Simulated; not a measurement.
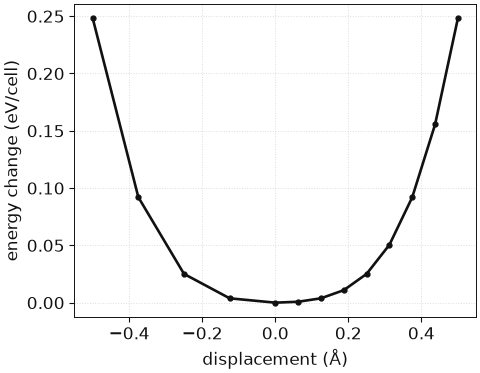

The picture above shows the energy change against displacement for PbS, space group Fm-3m (No. 225).

Structure:
```yaml
crystal:
  lattice:
    - [0.00000, 2.96500, 2.96500]
    - [2.96500, 0.00000, 2.96500]
    - [2.96500, 2.96500, 0.00000]
  atoms:
    - { symbol: Pb, position: [0.00000, 0.00000, 0.00000] }
    - { symbol: S, position: [0.50000, 0.50000, 0.50000] }
```

Method: all atoms of one element of a crystal moved along a line, all else fixed, by plane-wave density functional theory with PAW datasets, free energies less that of the undisturbed cell, pressure positive in compression; scalar-relativistic. Level: r2SCAN, no spin polarisation.

wave cutoff 500 eV; k mesh 8×8×8; occupations Gaussian; smearing width 0.05 eV; k shift (0, 0, 0) (mesh steps); start as given; moved element S; direction (0, 0, 1) (Cartesian unit vector).

The points at displacement −0.375, −0.125, 0.25 and 0.5 follow from computed ones by symmetry.

From this curve and the settings, what does the calculation give for the force along the direction (sum over moved atoms), pressure and gap on the k mesh at the same points?

The force along the direction (sum over moved atoms) falls from 1.76 eV/Å at displacement −0.5000 Å to −1.76 eV/Å at 0.5000 Å, and changes sign near 0.00 Å. The pressure goes from 6.146 GPa at displacement −0.5000 Å to 6.146 GPa at 0.5000 Å, not monotonically, with a low of 1.357 GPa at 0.0000 Å. The gap on the k mesh stays open and runs from 1.693 eV at displacement −0.5000 Å to 1.693 eV at 0.5000 Å, with its least value, 0.608 eV, at 0.0000 Å.

| displacement (Å) | force along the direction (sum over moved atoms) (eV/Å) | pressure (GPa) | gap on the k mesh (eV) |
| --- | --- | --- | --- |
| −0.5000 | 1.76 | 6.146 | 1.693 |
| −0.3750 | 0.82 | 3.819 | 1.333 |
| −0.2500 | 0.31 | 2.376 | 0.996 |
| −0.1250 | 0.07 | 1.598 | 0.724 |
| 0.0000 | 0.00 | 1.357 | 0.608 |
| 0.0625 | −0.03 | 1.416 | 0.639 |
| 0.1250 | −0.07 | 1.598 | 0.724 |
| 0.1875 | −0.16 | 1.913 | 0.848 |
| 0.2500 | −0.31 | 2.376 | 0.996 |
| 0.3125 | −0.52 | 3.003 | 1.160 |
| 0.3750 | −0.82 | 3.819 | 1.333 |
| 0.4375 | −1.23 | 4.853 | 1.511 |
| 0.5000 | −1.76 | 6.146 | 1.693 |

Caveats: reference crystal is not relaxed.

Timing: 9 of the runs behind this (r2SCAN single point; inputs of 2 atoms) took 5.2 to 14 s of wall time each (median 13 s), on one thread of Arm Neoverse V1. Launch command: `dft run input.yaml --threads 1 --pin off --max-ram 2560MiB --backend cpu --events-out ev --progress --plain --runs-dir out`. The hosts were shared, and the program was a development build.
